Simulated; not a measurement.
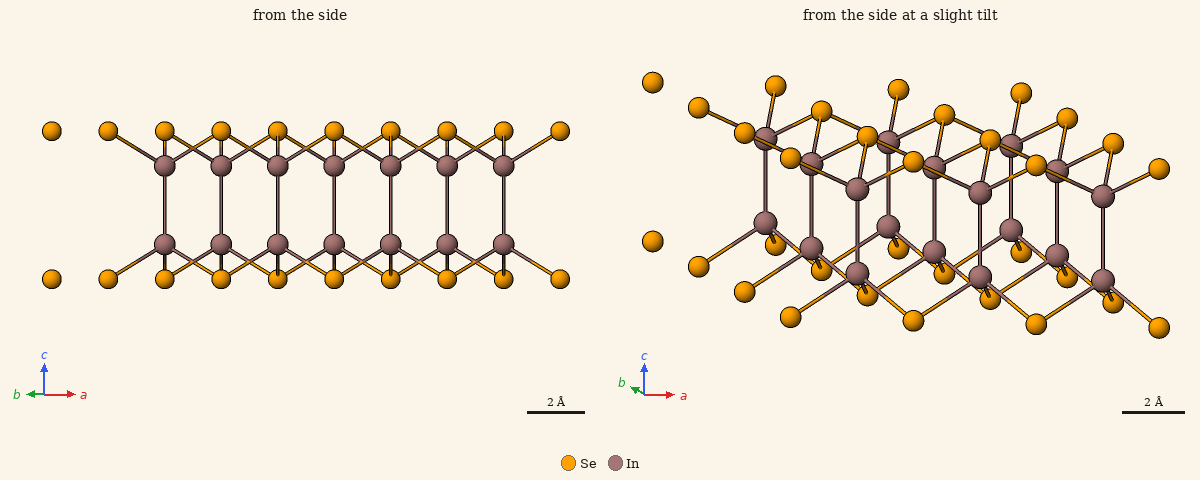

A ball-and-stick picture of a periodic slab, seen from the side and from the side at a slight tilt. The surface normal points up in side views; the vacuum is left out. 3×3 cells are drawn in the plane, with atoms at the edges repeated.

The cell holds 2 In, 2 Se.

Which species face the vacuum on either side?

Answer. The top face ends in Se, the bottom face in Se. The two faces are alike.

How thick is it?

Answer. About 5 Å from the lowest to the highest atom.

Count the planes and say what each contains, starting at the top.

Answer. Four planes: Se / In / In / Se.

Describe the coordination and connectivity.

Answer. The coordination shell of Se holds three In in a trigonal pyramidal arrangement at about 2.7 Å. Each In atom has three Se and one In in a distorted tetrahedral arrangement (about 2.7 Å to Se, 2.8 Å to In) around it. The contacts within bonding distance build InSe layers parallel to the surface.

The model was built from an entry, possibly a prediction, of the Crystallography Open Database, from which a slab or single sheet was cut. The cell was then strained or its atoms displaced on purpose. The atoms were relaxed in a fixed cell with DFT PBE+D3(BJ), scalar-relativistic, plane waves, PAW.

Cost: the PBE+D3(BJ) relaxation behind this (4 atoms in its input) needed 2.1 min (wall time) on 2 threads of Intel Xeon 6975P-C (Granite Rapids), with a peak memory of 1.1 GiB. Command: `dft run input.yaml --threads 2 --pin off --max-ram 5120MiB --backend cpu --events-out ev --progress --plain --runs-dir out`. The host was shared, and the program was a development build.
